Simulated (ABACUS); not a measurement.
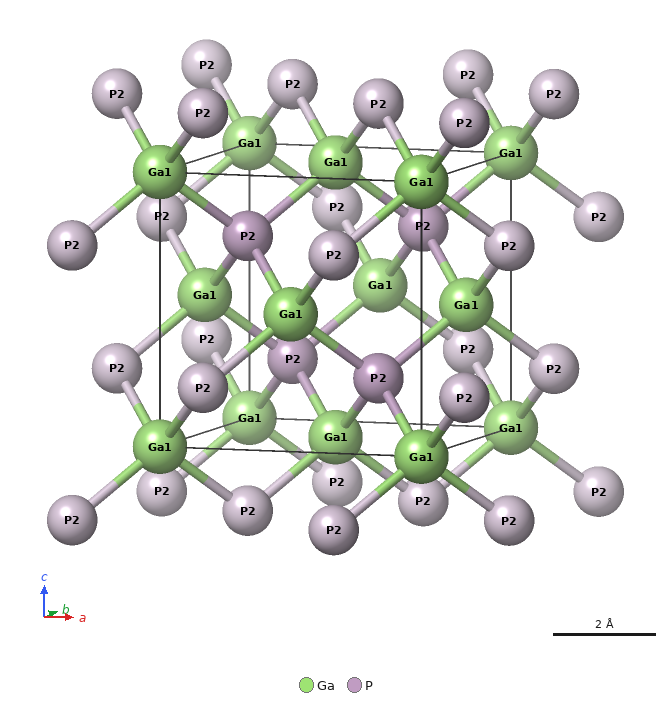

Fig. 1: The input geometry (ball-and-stick view of the cell 4 times as large as that of the calculation, set on its symmetry axes, seen slightly off an axis; neighbours outside the cell are drawn fainter; atoms are numbered from 1 in the order of the input). Near neighbours in the crystal (not all of them lie inside the picture): Ga has 4 P at 2.36 Å; P has 4 Ga at 2.36 Å.

# Band-structure run of GaP (part 1 of 2)

System: GaP (F-43m, 2 atoms in the cell).
Method: Kohn-Sham DFT of a periodic cell, TPSS, SG15 ONCV 1.2 PBE, no spin polarisation (ABACUS 3.10.1).

The structure derives from an entry of the Crystallography Open Database.

Output
```
ABACUS v3.10.1

               Atomic-orbital Based Ab-initio Computation at UStc

 ------------------------------------------------------------------------------------

 READING GENERAL INFORMATION
                           global_out_dir = OUT.GaP/
                           global_in_card = INPUT
                               pseudo_dir = ./
                              orbital_dir =
                                    DSIZE = 4
                                    GSIZE = 1

 READING UNITCELL INFORMATION
                                    ntype = 2
                  lattice constant (Bohr) = 1.88973
              lattice constant (Angstrom) = 1

 READING ATOM TYPE 1
                               atom label = Ga
                      L=0, number of zeta = 1
                      L=1, number of zeta = 1
                      L=2, number of zeta = 1
             number of atom for this type = 1

 READING ATOM TYPE 2
                               atom label = P
                      L=0, number of zeta = 1
                      L=1, number of zeta = 1
                      L=2, number of zeta = 1
             number of atom for this type = 1

                        TOTAL ATOM NUMBER = 2
DIRECT COORDINATES
    atom                   x                   y                   z     mag                  vx                  vy                  vz
taud_Ga1            0.0000000000        0.0000000000        0.0000000000  0.0000        0.0000000000        0.0000000000        0.0000000000
taud_P1            0.2500000000        0.2500000000        0.2500000000  0.0000        0.0000000000        0.0000000000        0.0000000000

                          Volume (Bohr^3) = 273.178
                             Volume (A^3) = 40.4807

 Lattice vectors: (Cartesian coordinate: in unit of a_0)
                   +0            +2.72525            +2.72525
             +2.72525                  +0            +2.72525
             +2.72525            +2.72525                  +0
 Reciprocal vectors: (Cartesian coordinate: in unit of 2 pi/a_0)
            -0.183469           +0.183469           +0.183469
            +0.183469           -0.183469           +0.183469
            +0.183469           +0.183469           -0.183469
 The esolver type has been set to : ksdft_pw

                PAO radial cut off (Bohr) = 10

 Read in pseudopotential file is Ga_ONCV_PBE-1.2.upf
                     pseudopotential type = NC
          exchange-correlation functional = PBE
                 nonlocal core correction = 0
                        valence electrons = 13
                                     lmax = 2
                           number of zeta = 0
                     number of projectors = 6
                           L of projector = 0
                           L of projector = 0
                           L of projector = 1
                           L of projector = 1
                           L of projector = 2
                           L of projector = 2
 XC functional updated to : MGGA_X_TPSS+MGGA_C_TPSS
          exchange-correlation functional = MGGA_X_TPSS+MGGA_C_TPSS
                PAO radial cut off (Bohr) = 10

 Read in pseudopotential file is P_ONCV_PBE-1.2.upf
                     pseudopotential type = NC
          exchange-correlation functional = PBE
                 nonlocal core correction = 0
                        valence electrons = 5
                                     lmax = 1
                           number of zeta = 0
                     number of projectors = 4
                           L of projector = 0
                           L of projector = 0
                           L of projector = 1
                           L of projector = 1
 XC functional updated to : MGGA_X_TPSS+MGGA_C_TPSS
          exchange-correlation functional = MGGA_X_TPSS+MGGA_C_TPSS
     initial pseudo atomic orbital number = 0

 SETUP THE ELECTRONS NUMBER
            electron number of element Ga = 13
      total electron number of element Ga = 13
             electron number of element P = 5
       total electron number of element P = 5
            AUTOSET number of electrons:  = 18
                           occupied bands = 9
                                   NBANDS = 19
                                   NLOCAL = 18

%%%%%%%%%%%%%%%%%%%%%%%%%%%%%%%%%%%%%%%%%%%%%%%%%%%%%%%%%%%%%%%%%%%%%%%%%%%%%%%%%%%%%%%%%%%%%%%%%%%%%%%%%%
 Warning: the number of valence electrons in pseudopotential > 3 for Ga: [Ar] 3d10 4s2 4p1
 Pseudopotentials with additional electrons can yield (more) accurate outcomes, but may be less efficient.
 If you're confident that your chosen pseudopotential is appropriate, you can safely ignore this warning.
%%%%%%%%%%%%%%%%%%%%%%%%%%%%%%%%%%%%%%%%%%%%%%%%%%%%%%%%%%%%%%%%%%%%%%%%%%%%%%%%%%%%%%%%%%%%%%%%%%%%%%%%%%

 SETUP THE PLANE WAVE BASIS
 energy cutoff for charge/potential (unit:Ry) = 376
            fft grid for charge/potential = [ 45, 45, 45 ]
                        fft grid division = [ 1, 1, 1 ]
        big fft grid for charge/potential = [ 45, 45, 45 ]
                                     nbxx = 24300
                                     nrxx = 24300

 SETUP PLANE WAVES FOR CHARGE/POTENTIAL
                    number of plane waves = 33487
                         number of sticks = 1369

 PARALLEL PW FOR CHARGE/POTENTIAL
     PROC   COLUMNS(POT)             PW
        1            342           8371
        2            342           8371
        3            342           8371
        4            343           8374
 --------------- sum -------------------
        4           1369          33487
                            number of |g| = 337
                                  max |g| = 33.7957
                                  min |g| = 0

----------- Double Check Mixing Parameters Begin ------------
mixing_type: broyden
mixing_beta: 0.7
mixing_gg0: 1
mixing_gg0_min: 0.1
mixing_ndim: 8
----------- Double Check Mixing Parameters End ------------

 LATTICE VECTORS: (CARTESIAN COORDINATE: IN UNIT OF A0)
                   +0            +2.72525            +2.72525
             +2.72525                  +0            +2.72525
             +2.72525            +2.72525                  +0
                       right hand lattice = 1
                                   NORM_A = 3.85409
                                   NORM_B = 3.85409
                                   NORM_C = 3.85409
                           ALPHA (DEGREE) = 60
                           BETA  (DEGREE) = 60
                           GAMMA (DEGREE) = 60

 The lattice vectors have been changed (STRU_SIMPLE.cif)

(for optimal symmetric configuration:)
                             BRAVAIS TYPE = 3
                     BRAVAIS LATTICE NAME = 03. Cubic F (face-centered)
                                    ibrav = 3
                                    IBRAV = 3
                                  BRAVAIS = FACE CENTERED CUBIC
                       LATTICE CONSTANT A = 5.4505
Original cell was already a primitive cell.
                        ROTATION MATRICES = 48
              PURE POINT GROUP OPERATIONS = 24
                   SPACE GROUP OPERATIONS = 24
                                       C2 = 3
                                       C3 = 8
                                       C4 = 0
                                       C6 = 0
                                       S1 = 6
                                       S3 = 0
                                       S4 = 6
                                       S6 = 0
                              POINT GROUP = T_d
                                       C2 = 3
                                       C3 = 8
                                       C4 = 0
                                       C6 = 0
                                       S1 = 6
                                       S3 = 0
                                       S4 = 6
                                       S6 = 0
               POINT GROUP IN SPACE GROUP = T_d

 SETUP K-POINTS
                                    nspin = 1
                   Input type of k points = Monkhorst-Pack(Gamma)
                                   nkstot = 125
                       right hand lattice = 1
(for reciprocal lattice: )
                             BRAVAIS TYPE = 2
                     BRAVAIS LATTICE NAME = 02. Cubic I (body-centered)
                                    ibrav = 2
                       right hand lattice = 1
(for k-lattice: )
                             BRAVAIS TYPE = 2
                     BRAVAIS LATTICE NAME = 02. Cubic I (body-centered)
                                    ibrav = 2
                       right hand lattice = 1
                        ROTATION MATRICES = 48
                               nkstot_ibz = 10
K-POINTS REDUCTION ACCORDING TO SYMMETRY
     IBZ    DIRECT_X    DIRECT_Y    DIRECT_Z  WEIGHT  ibz2bz
       1  0.00000000  0.00000000  0.00000000  0.0080       0
       2  0.20000000  0.20000000  0.20000000  0.0640       1
       3  0.40000000  0.40000000  0.40000000  0.0640       2
       4  0.20000000  0.20000000  0.00000000  0.0480       6
       5  0.40000000  0.40000000  0.20000000  0.1920       7
       6 -0.40000000  0.40000000  0.40000000  0.1920       8
       7  0.40000000  0.20000000  0.20000000  0.0960       9
       8  0.40000000  0.40000000  0.00000000  0.0480      12
       9 -0.20000000  0.40000000  0.40000000  0.0960      13
      10 -0.40000000  0.40000000  0.20000000  0.1920      38

                               nkstot now = 10
[... K-POINTS DIRECT COORDINATES: 10 rows ...]

           k-point number in this process = 10
       minimum distributed K point number = 10
[... stars of the k points ...]

[... K-POINTS CARTESIAN COORDINATES: 10 rows ...]

[... K-POINTS DIRECT COORDINATES: 10 rows ...]

 SETUP PLANE WAVES FOR WAVE FUNCTIONS
     energy cutoff for wavefunc (unit:Ry) = 94
              fft grid for wave functions = [ 45, 45, 45 ]
                    number of plane waves = 5329
                         number of sticks = 409

 PARALLEL PW FOR WAVE FUNCTIONS
     PROC   COLUMNS(POT)             PW
        1            102           1332
        2            102           1332
        3            102           1332
        4            103           1333
 --------------- sum -------------------
        4            409           5329

 SETUP NONLOCAL PSEUDOPOTENTIALS IN PLANE WAVE BASIS
 Ga non-local projectors:
 projector 1 L=0
 projector 2 L=0
 projector 3 L=1
 projector 4 L=1
 projector 5 L=2
 projector 6 L=2
 P non-local projectors:
 projector 1 L=0
 projector 2 L=0
 projector 3 L=1
 projector 4 L=1
      TOTAL NUMBER OF NONLOCAL PROJECTORS = 26

 Init Non-Local PseudoPotential table :
 Init Non-Local-Pseudopotential done.

                                     npwx = 1063

 -------------------------------------------
 SELF-CONSISTENT
 -------------------------------------------
                                 init_chg = atomic

 PW ALGORITHM --------------- ION=   1  ELEC=   1--------------------------------
 Notice: Threshold on eigenvalues was too large.
 hsover_error=0.18 > DRHO=0.114166
 Origin diag ethr = 0.01
 New diag ethr = 0.000634257

 Density error is 0.106958712354
                          Error Threshold = 0.000634256862468
----------------------------------------------------------
     Energy           Rydberg                 eV
----------------------------------------------------------
 E_KohnSham     -144.1722028762      -1961.5634523277
 E_Harris       -145.5798725199      -1980.7157803847
 E_Fermi        0.5995200237         8.1568883879
----------------------------------------------------------

 PW ALGORITHM --------------- ION=   1  ELEC=   2--------------------------------

 Density error is 0.0189632710084
                          Error Threshold = 0.000594215068635
----------------------------------------------------------
     Energy           Rydberg                 eV
----------------------------------------------------------
 E_KohnSham     -144.2354713926      -1962.4242646551
 E_Harris       -142.9325351430      -1944.6969075305
 E_Fermi        0.6138900648         8.3524028264
----------------------------------------------------------

 PW ALGORITHM --------------- ION=   1  ELEC=   3--------------------------------

 Density error is 0.00230930815714
                          Error Threshold = 0.000105351505602
----------------------------------------------------------
     Energy           Rydberg                 eV
----------------------------------------------------------
 E_KohnSham     -144.2408760099      -1962.4977982463
 E_Harris       -144.0112086900      -1959.3730140518
 E_Fermi        0.6181069794         8.4097768934
----------------------------------------------------------

 PW ALGORITHM --------------- ION=   1  ELEC=   4--------------------------------

 Density error is 0.000325601463695
                          Error Threshold = 1.28294897619e-05
----------------------------------------------------------
     Energy           Rydberg                 eV
----------------------------------------------------------
 E_KohnSham     -144.2414933368      -1962.5061974089
 E_Harris       -144.3451748197      -1963.9168563542
 E_Fermi        0.6242714315         8.4936485667
----------------------------------------------------------

 PW ALGORITHM --------------- ION=   1  ELEC=   5--------------------------------

 Density error is 3.20421466382e-05
                          Error Threshold = 1.80889702053e-06
----------------------------------------------------------
     Energy           Rydberg                 eV
----------------------------------------------------------
 E_KohnSham     -144.2415099888      -1962.5064239709
 E_Harris       -144.2807808294      -1963.0407311690
 E_Fermi        0.6233535143         8.4811596631
----------------------------------------------------------

 PW ALGORITHM --------------- ION=   1  ELEC=   6--------------------------------

 Density error is 2.31338676727e-07
                          Error Threshold = 1.78011925768e-07
----------------------------------------------------------
     Energy           Rydberg                 eV
----------------------------------------------------------
 E_KohnSham     -144.2415199312      -1962.5065592446
 E_Harris       -144.2397417193      -1962.4823654313
 E_Fermi        0.6234317112         8.4822235858
----------------------------------------------------------

 PW ALGORITHM --------------- ION=   1  ELEC=   7--------------------------------

 Density error is 3.6476627921e-08
                          Error Threshold = 1.28521487071e-09
----------------------------------------------------------
     Energy           Rydberg                 eV
----------------------------------------------------------
 E_KohnSham     -144.2415202852      -1962.5065640619
 E_Harris       -144.2402381923      -1962.4891202930
 E_Fermi        0.6234695334         8.4827381833
----------------------------------------------------------
```
